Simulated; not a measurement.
# A series of single points on Ti$_{6}$H

System: Ti$_{6}$H (slab, 14 atoms in the cell).
Method: DFT PBE, scalar-relativistic, plane waves, PAW, PAW set soft_1, no spin polarisation.

The 5 runs differ only in the geometry, by a shift of atoms along one path in a fixed cell. The shift s is measured from run 3: H13 moves along the Cartesian direction (0.00, 0.00, 1.00), and H14 with it in fixed proportion. The structure derives from an entry of the Crystallography Open Database.

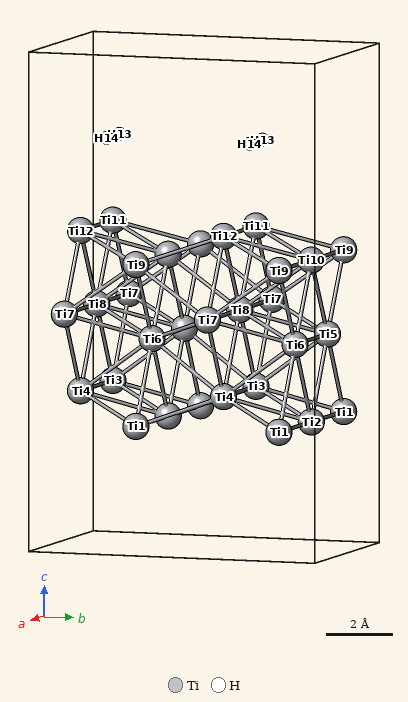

Figure 1. The structure of run 3 (ball-and-stick view of the 1 × 2 repeat of the cell, with the vacuum cut short, seen slightly off an axis; atoms are numbered from 1 in the order of the input).

**Input of run 3**
```yaml
crystal:
  lattice:
    - [5.8763264169, 0.0, 0.0]
    - [0.0, 4.650465418, 0.0]
    - [0.0, 0.0, 23.7842241737]
  atoms:
    - { symbol: Ti, position: [0.0, 0.75, 0.1681787041] }
    - { symbol: Ti, position: [0.5, 0.75, 0.1681787041] }
    - { symbol: Ti, position: [0.25, 0.25, 0.2038399329] }
    - { symbol: Ti, position: [0.75, 0.25, 0.2038399329] }
    - { symbol: Ti, position: [0.25, 0.75, 0.2751623905] }
    - { symbol: Ti, position: [0.75, 0.75, 0.2751623905] }
    - { symbol: Ti, position: [0.0, 0.25, 0.3097469736] }
    - { symbol: Ti, position: [0.5, 0.25, 0.3097469736] }
    - { symbol: Ti, position: [0.0, 0.75, 0.3777037247] }
    - { symbol: Ti, position: [0.5, 0.75, 0.3777037247] }
    - { symbol: Ti, position: [0.25, 0.25, 0.4113745356] }
    - { symbol: Ti, position: [0.75, 0.25, 0.4113745356] }
    - { symbol: H, position: [0.1495120492, 0.25, 0.5206906933] }
    - { symbol: H, position: [0.3504879508, 0.25, 0.5206906933] }
basis:
  ecutwfc: 420
kpoints:
  mp_grid: { grid: [5, 6, 1] }
hamiltonian:
  xc: pbe
  pseudopotentials: { kind: paw, paw: { folder: soft_1 } }
scf:
  occupations: { method: gaussian, width: 0.1 }
output:
  forces: true
  eigenvalues: true
efield:
  axis: 3
  dipole_correction: true
  ramp_width: 0.04
```

Command:
```bash
dft run input.yaml --threads 4 --pin off --max-ram 12288MiB --backend cpu --events-out ev --progress --plain --runs-dir out
```

Run 2 differs from it as follows:
```diff
-    - { symbol: H, position: [0.1495120492, 0.25, 0.5206906933] }
-    - { symbol: H, position: [0.3504879508, 0.25, 0.5206906933] }
+    - { symbol: H, position: [0.1495120492, 0.25, 0.4975661214] }
+    - { symbol: H, position: [0.3504879508, 0.25, 0.4975661214] }
```

**Results, with one run withheld**

```tsv
run	shift s of H13 (Å)	free energy per atom, from the lowest run given (meV)	force along the path (eV/Å)
1	−0.8700	0.00	−0.160
2	−0.5500	?	?
3	0.0000	81.40	−1.051
4	0.4000	102.70	−0.479
5	1.0000	113.50	−0.109
```

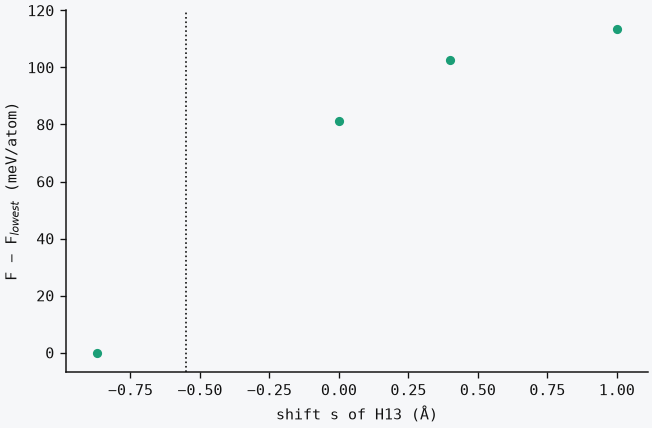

Figure 2. Free energy per atom of the runs given; the dotted line marks run 2.

Estimate the energy of run 2 from the others.

A quadratic polynomial in the coordinate, fitted to the 4 runs given, misses them by at most 0.31 meV per atom. With x = s − 0.1325, it reads F = 89.709 + 56.287 x − 33.16 x² (meV per atom). At run 2 it gives 35.85 meV per atom, and the run itself gives 24.97. The slope of the fit gives a force −dF/ds of −1.422 eV/Å along the path (summed over the atoms that move), and the printed forces give −1.590 eV/Å. The fit has no minimum inside this range.

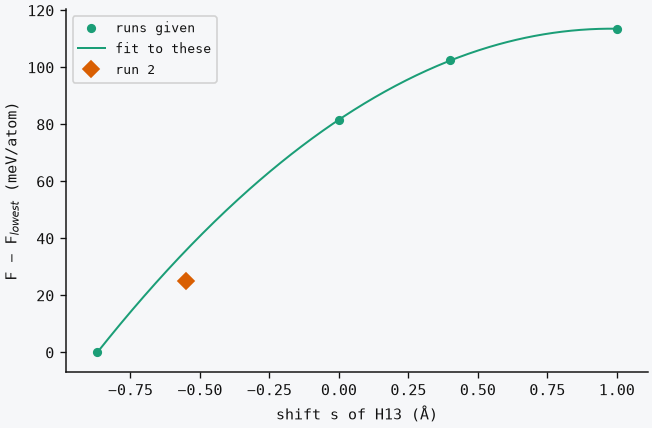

Figure 3. The fit and the withheld run.

**Output, shortened to warnings, some set-up lines, iterations and results (run 2)**
```
Basis set: ecut = 420 eV, 12723 PW (Γ), exchange–correlation on 80×64×320 points (8 copies of the dense FFT grid, shifted against one another)
Symmetry: 4 space group operations
k-points: 12 of 30
Initial density: superposition of atomic densities (neutral atoms: chi_scale 0, normalization atom)
[...]
SCF iter   1: F=—  HF=-30030.934299 eV  |F-HF|=—  |Δ(HF+E_count)|=         —  Δρ=4.83e-2  dr2=1.44e2  ethr=3.10e-3  p=0.000 e·Å  D=3.78e-8 V/Å  ΔV_dip=-0.00 eV  …
SCF iter   2: F=—  HF=-30032.219518 eV  |F-HF|=—  |Δ(HF+E_count)|=    1.29e0  Δρ=6.96e-2  dr2=3.14e2  ethr=3.10e-3  p=-0.321 e·Å  D=-8.94e-2 V/Å  ΔV_dip=2.13 eV  …
SCF iter   3: F=—  HF=-30021.792336 eV  |F-HF|=—  |Δ(HF+E_count)|=    1.04e1  Δρ=2.04e-2  dr2=1.86e1  ethr=3.10e-3  p=-0.079 e·Å  D=-2.20e-2 V/Å  ΔV_dip=0.52 eV  …
SCF iter   4: F=—  HF=-30020.822094 eV  |F-HF|=—  |Δ(HF+E_count)|=   9.70e-1  Δρ=8.19e-3  dr2=3.54e0  ethr=3.10e-3  p=-0.001 e·Å  D=-2.71e-4 V/Å  ΔV_dip=0.01 eV  …
SCF iter   5: F=—  HF=-30020.724604 eV  |F-HF|=—  |Δ(HF+E_count)|=   9.75e-2  Δρ=4.99e-3  dr2=4.42e-1  ethr=2.42e-3  p=-0.046 e·Å  D=-1.28e-2 V/Å  ΔV_dip=0.30 eV  …
[... 5 lines ...]
SCF iter  11: F=—  HF=-30020.709125 eV  |F-HF|=—  |Δ(HF+E_count)|=   6.16e-4  Δρ=2.74e-5  dr2=5.56e-6  ethr=2.00e-8  p=-0.120 e·Å  D=-3.34e-2 V/Å  ΔV_dip=0.79 eV  …
SCF iter  12: F=—  HF=-30020.709131 eV  |F-HF|=—  |Δ(HF+E_count)|=   5.52e-6  Δρ=1.04e-5  dr2=5.83e-7  ethr=3.81e-9  p=-0.120 e·Å  D=-3.35e-2 V/Å  ΔV_dip=0.80 eV  …
SCF iter  13: F=—  HF=-30020.709132 eV  |F-HF|=—  |Δ(HF+E_count)|=   1.09e-6  Δρ=3.96e-6  dr2=1.51e-7  ethr=4.00e-10  p=-0.120 e·Å  D=-3.35e-2 V/Å  ΔV_dip=0.80 eV  …
SCF iter  14: F=-30020.709132 eV  HF=-30020.709132 eV  |F-HF|=2.41e-8  |Δ(HF+E_count)|=   1.17e-7  Δρ=1.61e-6  dr2=2.26e-8  ethr=6.85e-11  p=-0.120 e·Å  D=-3.35e-2 V/Å  …
SCF 1 converged in 14 iterations: F = -30020.709132 eV  dr2 = 2.26e-8
SCF converged after 14 iterations
Free energy (F): -30020.709132 eV
Harris-Foulkes:  -30020.709132 eV  (|F-HF|=2.41e-8)
Internal energy: -30020.613375 eV  (E = F + TS)
E sigma→0 (E₀):  -30020.661254 eV
Entropy (-TS):   -0.095757 eV (-6.840 meV/atom)
Fermi energy:    1.585297 eV
Dipole field:    D = -0.033527 V/Å  (p = -0.120425 e·Å, saw-weighted, corrected)
Work function:   Φ+ = 4.5430 eV   Φ− = 3.7455 eV
Levels:          The Fermi level and band energies are counted from a zero that moves with the ramp; work functions are not
--- Per-component energies (eV) ---
  E_band       = -3594.678277
  E_kinetic    = 3390.301324
  E_local      = -142300.132714  (includes V_loc(G=0)·N_el)
  E_nonlocal   = 729.901025
  E_hartree    = 69217.955675
  E_xc         = -1402.329062
  E_vxc        = -1755.719945  (∫ρ·V_xc dr)
  E_paw        = -12508.313078  (= ΣΔE_a)
  E_vpaw       = -2090.399110  (= ΣTr[D̂ρ^β])
  E_aug_tail   = -0.002538  (compensation charges beyond the density's cutoff)
  E_efield     = 0.002019  (sawtooth field / dipole correction)
  E_vefield    = -4.541230  (∫n·V_field dr)
  E_ewald      = 52852.003974
  E_smearing   = -0.095757  (= −TS)
  E_closure    = -0.000000  (closes the sum)
  Σ components = -30020.709132   (vs F -30020.709132, Δ=0.00e0)
--- Forces (eV/Å), atoms counted from 1 ---
  atom   1  Ti    -0.00577984     0.00000000     0.29434546
  atom   2  Ti     0.00577984     0.00000000     0.29434546
  atom   3  Ti     0.00000000     0.00000000     0.10202726
  atom   4  Ti     0.00000000     0.00000000     0.11905809
  atom   5  Ti     0.00000000     0.00000000    -0.39926382
  atom   6  Ti     0.00000000     0.00000000    -0.40613623
  atom   7  Ti    -0.05192619     0.00000000    -0.15008775
  atom   8  Ti     0.05192619     0.00000000    -0.15008775
  atom   9  Ti    -0.06562258     0.00000000    -0.09224999
  atom  10  Ti     0.06562258     0.00000000    -0.09224999
  atom  11  Ti     0.00000000     0.00000000     1.31138747
  atom  12  Ti     0.00000000     0.00000000     0.75910629
  atom  13  H      1.74828148     0.00000000    -0.79507854
  atom  14  H     -1.74828148     0.00000000    -0.79507854
  max |Σ_I F_I| component: 3.74e-5 eV/Å
```

Run times: 5 timed runs behind this (PBE single point; inputs of 14 atoms) needed 51 to 69 s of wall time each (median 65 s), on 4 threads of Arm Neoverse N1. The hosts were shared with other jobs. The program was a development build.
